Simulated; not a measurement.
```yaml
crystal:
  lattice:
    - [4.37973, -2.18986, -2.18986]
    - [0.00000, -2.18986, 2.18986]
    - [-10.94932, -7.66452, -7.66452]
  atoms:
    - { symbol: Si, position: [0.30210, 0.50000, 0.60420] }
    - { symbol: Si, position: [0.80210, 0.00000, 0.60420] }
    - { symbol: Si, position: [0.21877, 0.00000, 0.77087] }
    - { symbol: Si, position: [0.71877, 0.50000, 0.77087] }
    - { symbol: Si, position: [0.38543, 0.00000, 0.43753] }
    - { symbol: Si, position: [0.88543, 0.50000, 0.43753] }
    - { symbol: Si, position: [0.05210, 0.50000, 0.10420] }
    - { symbol: Si, position: [0.55210, 0.00000, 0.10420] }
    - { symbol: Si, position: [0.46877, 0.50000, 0.27087] }
    - { symbol: Si, position: [0.96877, 0.00000, 0.27087] }
    - { symbol: Si, position: [0.13543, 0.50000, 0.93753] }
    - { symbol: Si, position: [0.63543, 0.00000, 0.93753] }
    - { symbol: C, position: [0.44793, 0.00000, 0.56253] }
    - { symbol: C, position: [0.94793, 0.50000, 0.56253] }
    - { symbol: C, position: [0.36460, 0.50000, 0.72920] }
    - { symbol: C, position: [0.86460, 0.00000, 0.72920] }
    - { symbol: C, position: [0.03127, 0.00000, 0.39587] }
    - { symbol: C, position: [0.53127, 0.50000, 0.39587] }
    - { symbol: C, position: [0.19793, 0.00000, 0.06253] }
    - { symbol: C, position: [0.69793, 0.50000, 0.06253] }
    - { symbol: C, position: [0.11460, 0.50000, 0.22920] }
    - { symbol: C, position: [0.61460, 0.00000, 0.22920] }
    - { symbol: C, position: [0.28127, 0.00000, 0.89587] }
    - { symbol: C, position: [0.78127, 0.50000, 0.89587] }
```

Space group Cm; not relaxed (largest force 0.9 eV/Å).

Computed with an electronic-structure code, DFT PBE, scalar-relativistic, plane waves, PAW.

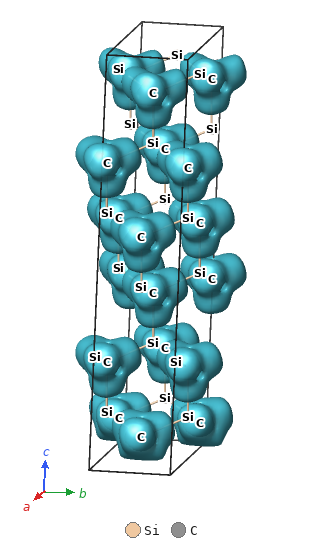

SiC. Isosurface of the ELF at 0.7 (cyan), seen slightly off an axis. Only the valence region is drawn (cores and ρ < 0.01 e/Å³ removed). Sticks mark near contacts.

Core electrons are frozen (PAW), and the valence fields are smoothed inside the atomic spheres.

Identify the bonds, lone pairs and shells in this picture.

The surface consists of twelve regions on C in which the atom's valence shell and bonds are merged, counted in one cell of 24 atoms. Regions shared between cells count once. Along the contacts the grid gives the following. Si–C (1.90 Å): the ELF peaks at about 0.95 between the atoms, as expected for localised, covalent bonding.

Does the calculation give a band gap?

It is gapped, with a Kohn–Sham gap of 1.0 eV at the computed k-points (the band edges may lie off the mesh, which would make the gap smaller).

Time and hardware: the PBE single point behind this (12 atoms in its input) took 7.7 s on 2 threads of Intel Xeon 6975P-C (Granite Rapids), with a peak memory of 0.56 GiB. Command: `dft run input.yaml --threads 2 --pin off --max-ram 5120MiB --backend cpu --events-out ev --progress --plain --runs-dir out`. The host was shared with other jobs. The program was a development build.
